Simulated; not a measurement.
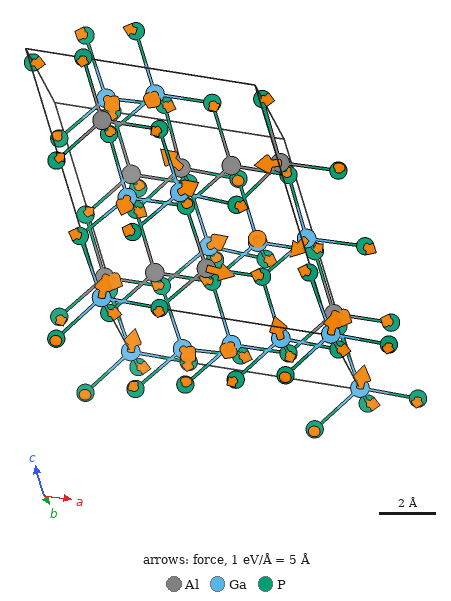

Starting geometry of a defect cell of composition Al7Ga8P16 (cell charge −2) with the computed forces as orange arrows. A ball-and-stick model of the cell of the calculation, seen from a free direction.

Case: Al vacancy (site c), charge -2, atoms relaxed at the host's cell.

Method: DFT PBE, scalar-relativistic, plane waves, PAW.

The input:
```yaml
crystal:
  lattice:
    - [0.0, 7.7921502913, 5.5019999399]
    - [0.0, -7.7921502913, 5.5019999399]
    - [7.7921502913, 0.0, -5.5019999399]
  atoms:
    - { symbol: Al, position: [0.5070058173, 0.2486026563, 0.25] }
    - { symbol: Al, position: [-0.0013973437, 0.7570058173, 0.25] }
    - { symbol: Al, position: [0.25, 0.5, 0.25] }
    - { symbol: Al, position: [0.5013973437, 0.7513973437, 0.758403161] }
    - { symbol: Al, position: [0.75, 0.5, 0.75] }
    - { symbol: Al, position: [0.25, 0.0, 0.75] }
    - { symbol: Al, position: [-0.0070058173, 0.2429941827, 0.741596839] }
    - { symbol: Ga, position: [0.256352151, 0.7497573114, 0.0003574939] }
    - { symbol: Ga, position: [0.0002426886, 0.0006001825, 0.0065948396] }
    - { symbol: Ga, position: [0.4997573114, 0.506352151, 0.0003574939] }
    - { symbol: Ga, position: [0.7506001825, 0.2502426886, 0.0065948396] }
    - { symbol: Ga, position: [-0.0059946571, 0.493647849, 0.4934051604] }
    - { symbol: Ga, position: [0.243647849, 0.2440053429, 0.4934051604] }
    - { symbol: Ga, position: [0.7493998175, 0.7559946571, 0.4996425061] }
    - { symbol: Ga, position: [0.5059946571, -0.0006001825, 0.4996425061] }
    - { symbol: P, position: [0.7485551215, -0.0014448785, 0.4851166905], spin: 0.25 }
    - { symbol: P, position: [0.5006405347, 0.2493108227, 0.4990089073] }
    - { symbol: P, position: [-0.0006891773, 0.7506405347, 0.4990089073] }
    - { symbol: P, position: [0.2512405449, 0.5012405449, 0.5016470516] }
    - { symbol: P, position: [0.5134384309, 0.7634384309, 0.0148833095], spin: 0.25 }
    - { symbol: P, position: [0.7503019153, 0.5016316274, 0.0009910927] }
    - { symbol: P, position: [0.2516316274, 0.0003019153, 0.0009910927] }
    - { symbol: P, position: [-0.0004065067, 0.2495934933, -0.0016470516] }
    - { symbol: P, position: [0.7514448785, 0.2365615691, 0.25], spin: 0.25 }
    - { symbol: P, position: [0.5004065067, 0.4987594551, 0.25] }
    - { symbol: P, position: [0.9865615691, 1.0014448785, 0.25], spin: 0.25 }
    - { symbol: P, position: [0.2487594551, 0.7504065067, 0.25] }
    - { symbol: P, position: [0.5006891773, 0.9996980847, 0.7513297121] }
    - { symbol: P, position: [0.7496980847, 0.7506891773, 0.7513297121] }
    - { symbol: P, position: [0.2483683726, 0.2493594653, 0.7486702879] }
    - { symbol: P, position: [0.9993594653, 0.4983683726, 0.7486702879] }
  host:
    lattice:
      - [3.8960751457, 0.0, 0.0]
      - [0.0, 3.8960751457, 0.0]
      - [0.0, 0.0, 5.5019999399]
    atoms:
      - { symbol: Al, position: [0.5, 0.5, 0.5] }
      - { symbol: Ga, position: [0.0, 0.0, 0.0] }
      - { symbol: P, position: [0.0, 0.5, 0.2511565535] }
      - { symbol: P, position: [0.5, 0.0, 0.7488434465] }
total_charge: -2
basis:
  ecutwfc: 420
  xc_grid: 2
kpoints:
  mp_grid: { grid: [3, 3, 3], shift: [0.0, 0.0, 0.0] }
hamiltonian:
  xc: pbe
scf:
  occupations: { method: gaussian, width: 0.01 }
output:
  forces: true
  stress: false
  eigenvalues: true
  populations: true
  charged_corrections:
    defect_position: [0.75, 0.0, 0.25]
    epsilon: [[11.5754, 0.0, 0.0], [0.0, 11.5754, 0.0], [0.0, 0.0, 11.6347]]
  write_density: true
  write_potential: true
  elf: true
  volumetric_format: npy
magnetization:
  spin_polarized: true
relax:
  adjacent_minimum: "off"
  f_tol: 0.025
  max_steps: 45
```

Run as
```bash
dft run input.yaml --threads 4 --pin off --max-ram 8192MiB --backend cpu --events-out ev --progress --plain --runs-dir out
```

Question: Is this structure relaxed? If not, where do the atoms go?

Answer: It isn't relaxed: the largest force vector, on Al atoms, is 0.22 eV/Å. The final displacements follow the starting forces only in part (cosine between the two patterns 0.72). After 2 geometry steps the energy has fallen by 40.1 meV per cell of the calculation. Largest force component: 0.2 eV/Å at the start, 0.0071 eV/Å at the end. The largest moves, 0.044 Å, are those of P16, P20, P24 and P26. P20 goes roughly along [2 2 1]. By element the largest moves are P 0.044 Å, Ga 0.032 Å, Al 0.026 Å. The cell stays as it was. Some distances before and after: Ga10–P21 2.403 → 2.417 Å, Al1–P24 2.373 → 2.359 Å, Al1–P17 2.394 → 2.405 Å, Ga10–P20 2.366 → 2.361 Å. Among the angles between lasting bonds that change: P19–Al4–P20 113.6° → 115.6°. The program noted that the starting moments weren't kept.

Limits of the set-up: the cell is charged, on a uniform background, and energies carry no finite-size correction.

Time and hardware: the PBE relaxation behind this (31 atoms in its input) took 5.8 min of wall time on 4 threads of Arm Neoverse V1, with a peak memory of 2.4 GiB. The machine was shared with other jobs. The program was a development build.
